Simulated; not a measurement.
The structure in question:

```
Li Pb
1.0
     4.82876    0.00000    0.00000
    -2.41438    4.18183    0.00000
     0.00000    0.00000    6.17730
Li Pb
3 3
Direct
  0.33333 0.66667 0.16667
  0.00000 0.00000 0.50000
  0.66667 0.33333 0.83333
  0.00000 0.00000 0.00000
  0.66667 0.33333 0.33333
  0.33333 0.66667 0.66667
```

Question: Give a crystallographic description of this input.

Answer: The stoichiometry is LiPb. It is rhombohedral (trigonal R), space group R-3m (No. 166). In the cell are 3 Li, 3 Pb, which makes 3 formula units. Each Li is bonded to eight Pb in a cubic arrangement at 2.97 to 3.09 Å. Around each Pb lie eight Li in a cubic arrangement at 2.97 to 3.09 Å. The bonds build a three-dimensional framework.

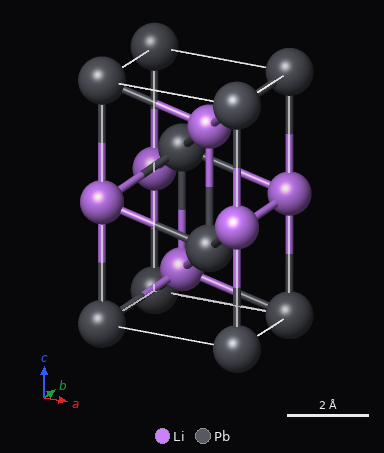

A ball-and-stick rendering, viewed slightly off an axis. The conventional unit cell is drawn as a box.

Provenance: a structure as deposited in the Crystallography Open Database. The cell was then strained or its atoms displaced on purpose. It was set up as input for a calculation with the program.

The PBE single point behind this (2 atoms in its input) was stopped at its time limit after 17 s of wall time on one thread (processor not recorded). Launch command: `dft run input.yaml --threads 1 --pin off --max-ram 1331MiB --backend cpu --events-out ev --progress --plain --runs-dir out`. The program was a development build.
